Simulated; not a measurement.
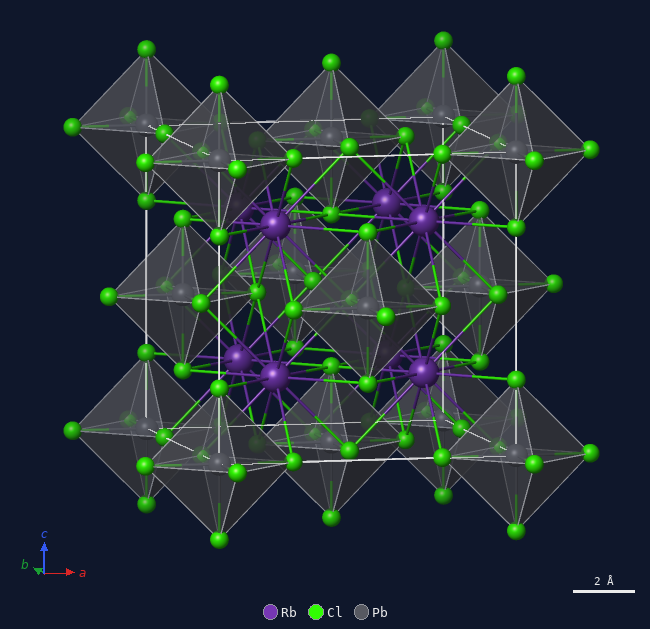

The crystal in a polyhedral representation, seen slightly off an axis. One conventional unit cell is framed, with atoms on its boundary repeated. Some atoms of the next cells are drawn as well. Cell: a = 10.19 Å, b = 10.19 Å, c = 10.19 Å, α = 90.00°, β = 90.00°, γ = 90.00°.

The structure comes from a structure as deposited in the Crystallography Open Database, scaled to 99.2 % of the listed volume. The atoms were relaxed in a fixed cell with the program, DFT, PAW plane waves, r2SCAN.

**Give a description of the structure.**

The structure is one of Rb2PbCl6. The atoms follow space group Fm-3m (No. 225); the Bravais lattice is face-centred cubic. Cell content 8 Rb, 4 Pb, 24 Cl; Z = 4. The polyhedra are PbCl6 octahedra; they share no atoms with one another. Rb bonds to twelve Cl in a cuboctahedral arrangement at about 3.6 Å. Cl bonds to four Rb and one Pb in a distorted square pyramidal arrangement (about 3.6 Å to Rb, 2.5 Å to Pb). Pb sits among six Cl in an octahedral arrangement at about 2.5 Å. With all bonds counted the structure is a three-dimensional framework. Leaving out the bonds to Rb, what remains is separate PbCl6 groups.

Calculation details: unnamed code, DFT, PAW plane waves, r2SCAN; plane-wave cutoff 500 eV, k-points about 0.21 Å⁻¹ apart, Methfessel-Paxton smearing of 0.013 eV, no spin polarisation.

**Is the electronic structure metallic or gapped?**

A semiconductor at this level, with a gap of 1.52 eV on the k-mesh.

**What are the atomic charges by Bader's partition?**

Rb +0.89 e; Pb +1.75 e; Cl -0.59 e.

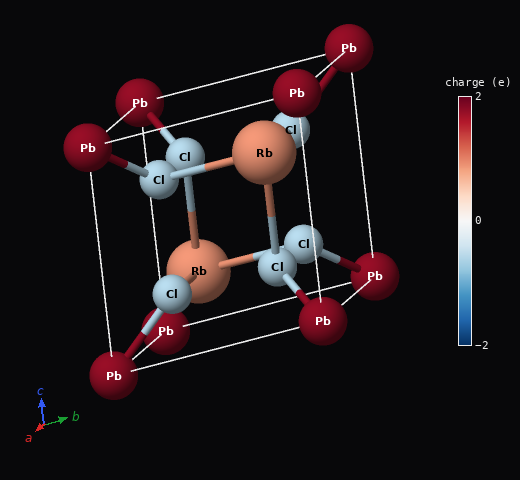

The atoms coloured by those charges. The run's cell of 9 atoms is drawn, so axes and origin can differ from the first picture.

**Can this geometry be taken as optimised?**

Nearly. All forces vanish to within 0.01 eV/Å. The pressure is 0.5 GPa, so the cell would expand.

Run time: the run behind this (9 atoms in its input) needed 74 s of wall time on 2 threads of Arm Neoverse V1. The command was `dft run input.yaml --threads 2 --pin off --max-ram 3584MiB --backend cpu --events-out ev --progress --plain --runs-dir out`. The host was shared with other jobs. The program was a development build.
